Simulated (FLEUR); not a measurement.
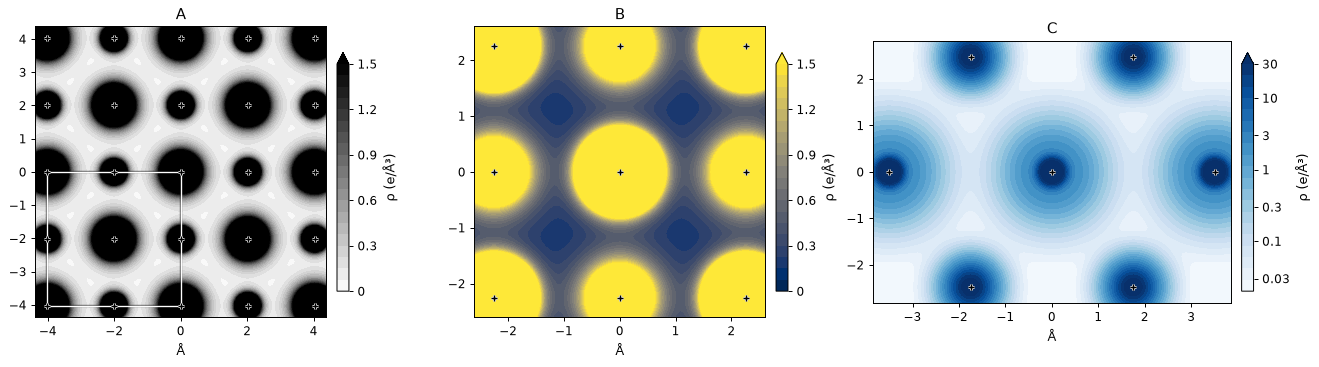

The electron density of 3 systems, each on a plane through atoms (crosses mark nuclei in the plane).

Computed with Kohn-Sham DFT of a periodic cell, PBEsol, all-electron (FLEUR MaX-R8.1 (later development tree)).

System 1: NaCl, the (101) plane of the conventional cell. Space group Pm-3m; a cell that goes back to a database of computed crystals (as listed there, or changed since), not necessarily the ambient phase.

```yaml
crystal:
  lattice:
    - [3.50219, 0.00000, 0.00000]
    - [0.00000, 3.50219, 0.00000]
    - [0.00000, 0.00000, 3.50219]
  atoms:
    - { symbol: Cl, position: [0.50000, 0.50000, 0.50000] }
    - { symbol: Na, position: [0.00000, 0.00000, 0.00000] }
```

System 2: HfN, the (010) plane of the conventional cell. Space group Fm-3m.

```
CELL_PARAMETERS angstrom
4.51200 0.00000 0.00000
0.00000 4.51200 0.00000
0.00000 0.00000 4.51200
ATOMIC_POSITIONS crystal
Hf 0.00000 0.00000 0.00000
Hf 0.50000 0.50000 0.00000
Hf 0.50000 0.00000 0.50000
Hf 0.00000 0.50000 0.50000
N 0.50000 0.00000 0.00000
N 0.00000 0.50000 0.00000
N 0.00000 0.00000 0.50000
N 0.50000 0.50000 0.50000
```

System 3: LiF, the (010) plane of the conventional cell. Space group Fm-3m.

```yaml
crystal:
  lattice:
    - [4.02800, 0.00000, 0.00000]
    - [0.00000, 4.02800, 0.00000]
    - [0.00000, 0.00000, 4.02800]
  atoms:
    - { symbol: F, position: [0.50000, 0.00000, 0.00000] }
    - { symbol: F, position: [0.00000, 0.50000, 0.00000] }
    - { symbol: F, position: [0.00000, 0.00000, 0.50000] }
    - { symbol: F, position: [0.50000, 0.50000, 0.50000] }
    - { symbol: Li, position: [0.00000, 0.00000, 0.00000] }
    - { symbol: Li, position: [0.50000, 0.50000, 0.00000] }
    - { symbol: Li, position: [0.50000, 0.00000, 0.50000] }
    - { symbol: Li, position: [0.00000, 0.50000, 0.50000] }
```

### Which map belongs to which system?

Panel A is system 3, LiF: the plane holds F and Li. Li–F (2.01 Å): ρ at the midpoint is about 0.27 e/Å³. Panel B is system 2, HfN: the plane holds Hf and N. Hf–N (2.26 Å): ρ is about 0.5 e/Å³ halfway. Panel C is system 1, NaCl: the plane holds Cl and Na. Na–Cl (3.03 Å): the density is about 0.09 e/Å³ at the midpoint.

Cost: 3 timed runs behind this (PBEsol single point; inputs of 2 atoms) took 14 to 47 s of wall time each, on one thread of AMD EPYC 9R45 (Zen 5) or Arm Neoverse V1. Launch command: `inpgen -f crystal.txt -profile fastHighL; fleur_MPI`. The hosts were shared with other jobs, which can slow a run.
